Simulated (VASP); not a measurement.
**Run report: AlP, phonon calculation (part 1 of 2)**

The run: phonon calculation of AlP (F-43m, 2 atoms in the cell). Method and program: Kohn-Sham DFT of a periodic cell, PBEsol, VASP PAW PBE potentials, recommended, no spin polarisation (VASP 6.6.1).

The structure derives from an entry of the Crystallography Open Database.

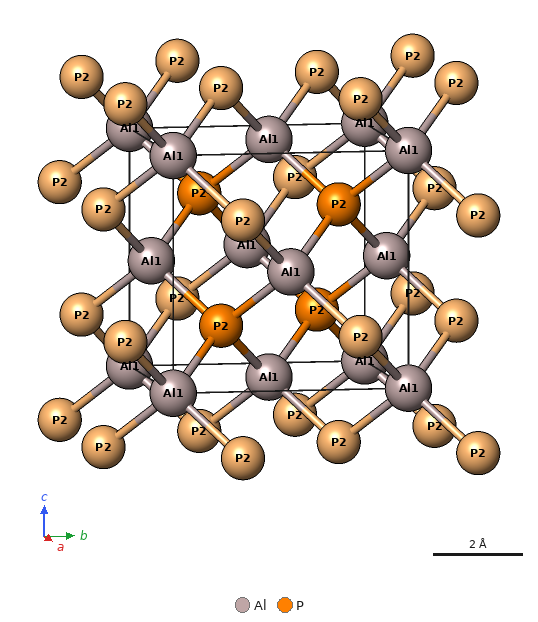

The structure (ball-and-stick view of the cell 4 times as large as that of the calculation, set on its symmetry axes, seen slightly off an axis; neighbours outside the cell are drawn fainter; atoms are numbered from 1 in the order of the input).

**INCAR**
```
ALGO = Normal ; EDIFF = 1E-8
ENCUT = 520 ; GGA = PS
IBRION = 8 ; ISIF = 2
ISMEAR = 0 ; LASPH = T
LCHARG = F ; LREAL = F
LWAVE = F ; NELM = 100
NSW = 1 ; PREC = Accurate
SIGMA = 0.01
```

**KPOINTS**
```
k-points
0
Gamma
  5 5 5
```

**POSCAR**
```
AlP
1.0
    0.0000000000      2.6979678146      2.6979678146
    2.6979678146      0.0000000000      2.6979678146
    2.6979678146      2.6979678146      0.0000000000
Al P
1 1
Direct
    0.0000000000      0.0000000000      0.0000000000
    0.2500000000      0.2500000000      0.2500000000
```

Launch command:
```bash
cat potpaw_PBE.64/Al/POTCAR potpaw_PBE.64/P/POTCAR > POTCAR
mpirun -np 1 vasp_std > vasp.out
```

**OSZICAR**
```
N       E                     dE             d eps       ncg     rms          rms(c)
DAV:   1     0.123324922872E+02    0.12332E+02   -0.30952E+03   160   0.745E+02
DAV:   2    -0.108259557126E+02   -0.23158E+02   -0.22881E+02   240   0.933E+01
DAV:   3    -0.113370323520E+02   -0.51108E+00   -0.51108E+00   200   0.183E+01
DAV:   4    -0.113389060542E+02   -0.18737E-02   -0.18737E-02   272   0.126E+00
DAV:   5    -0.113389079304E+02   -0.18762E-05   -0.18763E-05   216   0.366E-02    0.455E+00
DAV:   6    -0.110091664072E+02    0.32974E+00   -0.69300E-01   160   0.392E+00    0.286E+00
DAV:   7    -0.109476905158E+02    0.61476E-01   -0.24771E-01   216   0.249E+00    0.135E+00
DAV:   8    -0.109452195619E+02    0.24710E-02   -0.14154E-02   184   0.762E-01    0.160E-01
DAV:   9    -0.109451750799E+02    0.44482E-04   -0.54023E-04   208   0.171E-01    0.662E-02
DAV:  10    -0.109452264866E+02   -0.51407E-04   -0.70305E-05   192   0.605E-02    0.121E-02
DAV:  11    -0.109452291268E+02   -0.26402E-05   -0.46059E-06   232   0.161E-02    0.103E-02
DAV:  12    -0.109452295030E+02   -0.37621E-06   -0.82038E-07   184   0.596E-03    0.319E-03
DAV:  13    -0.109452294737E+02    0.29383E-07   -0.16632E-08   232   0.974E-04    0.179E-03
DAV:  14    -0.109452294472E+02    0.26461E-07   -0.50381E-09   128   0.414E-04    0.375E-04
DAV:  15    -0.109452294398E+02    0.73877E-08   -0.60855E-10    88   0.172E-04
   1 F= -.10945229E+02 E0= -.10945229E+02  d E =-.571835E-19
 Linear response reoptimize wavefunctions
DAV:   1    -0.109452294406E+02   -0.75119E-09   -0.39756E-11   152   0.520E-05
DAV:   2    -0.109452294406E+02   -0.34106E-12   -0.21062E-12    88   0.159E-05
 Linear response DOF=           2
 Linear response progress:
  Degree of freedom:   1/  2
       N       E                     dE             d eps       ncg     rms          rms(c)
RMM:   1    -0.707702968697E-02   -0.70770E-02    0.15701E-04   977   0.719E-01
RMM:   2    -0.602877713382E-02    0.10483E-02   -0.41145E-04   705   0.165E-01    0.686E-02
RMM:   3    -0.596553867865E-02    0.63238E-04   -0.34284E-05   716   0.430E-02    0.404E-02
RMM:   4    -0.595563502599E-02    0.99037E-05    0.14197E-05   680   0.389E-02    0.661E-03
RMM:   5    -0.594757766591E-02    0.80574E-05    0.11688E-05   715   0.967E-03    0.101E-03
RMM:   6    -0.594590380635E-02    0.16739E-05    0.25923E-06   739   0.183E-03    0.439E-04
RMM:   7    -0.594443343301E-02    0.14704E-05    0.80612E-07   727   0.663E-04    0.902E-05
RMM:   8    -0.594447585783E-02   -0.42425E-07   -0.68214E-08   744   0.160E-04    0.394E-05
RMM:   9    -0.594445029823E-02    0.25560E-07    0.62992E-08   736   0.664E-05    0.500E-06
RMM:  10    -0.594445129042E-02   -0.99220E-09    0.22991E-08   780   0.120E-05    0.284E-06
 Linear response progress:
  Degree of freedom:   2/  2
       N       E                     dE             d eps       ncg     rms          rms(c)
RMM:   1    -0.499017056087E-01   -0.49902E-01    0.40077E-02   984   0.183E+00
RMM:   2    -0.487295138278E-01    0.11722E-02   -0.21797E-04   702   0.263E-01    0.115E-01
RMM:   3    -0.490958762519E-01   -0.36636E-03   -0.11458E-04   677   0.812E-02    0.611E-02
RMM:   4    -0.496097983987E-01   -0.51392E-03   -0.13401E-04   687   0.657E-02    0.145E-02
RMM:   5    -0.496024045354E-01    0.73939E-05   -0.38420E-06   713   0.196E-02    0.593E-03
RMM:   6    -0.496055065238E-01   -0.31020E-05   -0.17852E-06   738   0.266E-03    0.485E-03
RMM:   7    -0.496080534639E-01   -0.25469E-05   -0.85910E-07   717   0.144E-03    0.396E-04
RMM:   8    -0.496082649024E-01   -0.21144E-06   -0.12040E-07   763   0.315E-04    0.986E-05
RMM:   9    -0.496078904767E-01    0.37443E-06   -0.36861E-08   739   0.904E-05    0.325E-05
RMM:  10    -0.496080922980E-01   -0.20182E-06    0.10374E-07   741   0.307E-05    0.586E-06
RMM:  11    -0.496080936012E-01   -0.13032E-08    0.52669E-08   799   0.701E-06    0.277E-06
 Linear response finished
```

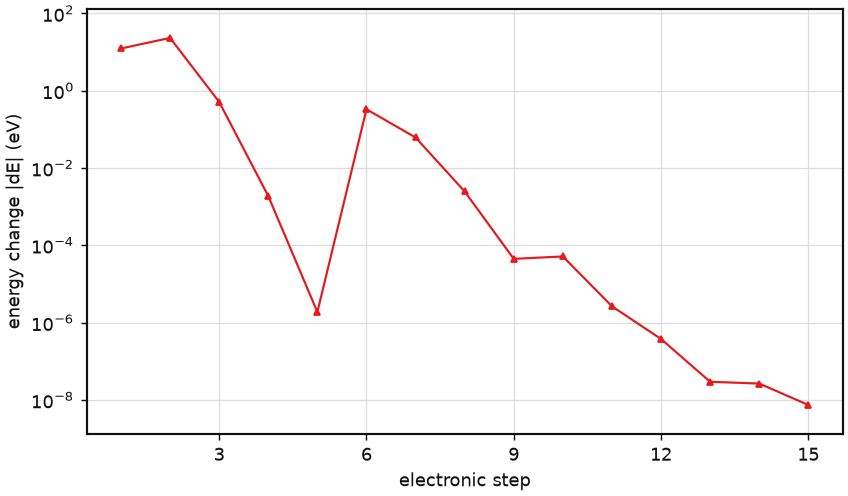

Convergence of the self-consistent field: energy change |dE| against the electronic step. It takes 15 electronic steps. The density is held fixed in the first few steps, and dE rises again when its update begins.

**Parts of OUTCAR**
```
EDIFF = 1E-8
   ENCUT = 520
   GGA = PS
   IBRION = 8
   ISIF = 2
   ISMEAR = 0
   LASPH = T
   LREAL = F
   NELM = 100
   NSW = 1
   PREC = Accurate

 ion  position               nearest neighbor table
   1  0.000  0.000  0.000-   2 2.34   2 2.34   2 2.34   2 2.34
   2  0.250  0.250  0.250-   1 2.34   1 2.34   1 2.34   1 2.34

  LATTYP: Found a face centered cubic cell.
 ALAT       =     5.3959356292

  Lattice vectors:

 A1 = (   0.0000000000,   2.6979678146,   2.6979678146)
 A2 = (   2.6979678146,   0.0000000000,   2.6979678146)
 A3 = (   2.6979678146,   2.6979678146,   0.0000000000)

Analysis of symmetry for initial positions (statically):
=====================================================================
 Subroutine PRICEL returns:
 Original cell was already a primitive cell.

 Routine SETGRP: Setting up the symmetry group for a
 face centered cubic supercell.

 Subroutine GETGRP returns: Found 24 space group operations
 (whereof 24 operations were pure point group operations)
 out of a pool of 48 trial point group operations.

The static configuration has the point symmetry T_d .

Analysis of symmetry for dynamics (positions and initial velocities):
=====================================================================
 Subroutine PRICEL returns:
 Original cell was already a primitive cell.

 Routine SETGRP: Setting up the symmetry group for a
 face centered cubic supercell.

 Subroutine GETGRP returns: Found 24 space group operations
 (whereof 24 operations were pure point group operations)
 out of a pool of 48 trial point group operations.

The dynamic configuration has the point symmetry T_d .

 Subroutine INISYM returns: Found 24 space group operations
 (whereof 24 operations are pure point group operations),
 and found     1 'primitive' translations

----------------------------------------------------------------------------------------

                                     Primitive cell

  volume of cell :      39.2772

  direct lattice vectors                    reciprocal lattice vectors
     0.000000000  2.697967815  2.697967815    -0.185324672  0.185324672  0.185324672
     2.697967815  0.000000000  2.697967815     0.185324672 -0.185324672  0.185324672
     2.697967815  2.697967815  0.000000000     0.185324672  0.185324672 -0.185324672

  length of vectors
     3.815502674  3.815502674  3.815502674     0.320991748  0.320991748  0.320991748

  position of ions in fractional coordinates (direct lattice)
     0.000000000  0.000000000  0.000000000
     0.250000000  0.250000000  0.250000000

  ion indices of the primitive-cell ions
   primitive index   ion index
                 1           1
                 2           2

----------------------------------------------------------------------------------------

 KPOINTS: k-points

Automatic generation of k-mesh.
 Grid dimensions read from file:
 generate k-points for:    5    5    5

 Generating k-lattice:

  Cartesian coordinates                     Fractional coordinates (reciprocal lattice)
    -0.037064934  0.037064934  0.037064934     0.200000000  0.000000000  0.000000000
     0.037064934 -0.037064934  0.037064934     0.000000000  0.200000000  0.000000000
     0.037064934  0.037064934 -0.037064934     0.000000000  0.000000000  0.200000000

  Length of vectors
     0.064198350  0.064198350  0.064198350

  Shift w.r.t. Gamma in fractional coordinates (k-lattice)
     0.000000000  0.000000000  0.000000000

 Subroutine IBZKPT returns following result:
 ===========================================

 Found     10 irreducible k-points:

 Following reciprocal coordinates:
            Coordinates               Weight
  0.000000  0.000000  0.000000      1.000000
  0.200000  0.000000  0.000000      8.000000
  0.400000  0.000000  0.000000      8.000000
  0.200000  0.200000  0.000000      6.000000
  0.400000  0.200000  0.000000     24.000000
 -0.400000  0.200000  0.000000     24.000000
 -0.200000  0.200000  0.000000     12.000000
  0.400000  0.400000  0.000000      6.000000
 -0.400000  0.400000  0.000000     12.000000
 -0.400000  0.400000  0.200000     24.000000
```

Time and hardware: the PBEsol phonon run behind this took 28 s of wall time on one MPI rank of AMD EPYC 7R13 (Zen 3). The host was shared, so the time is rough.
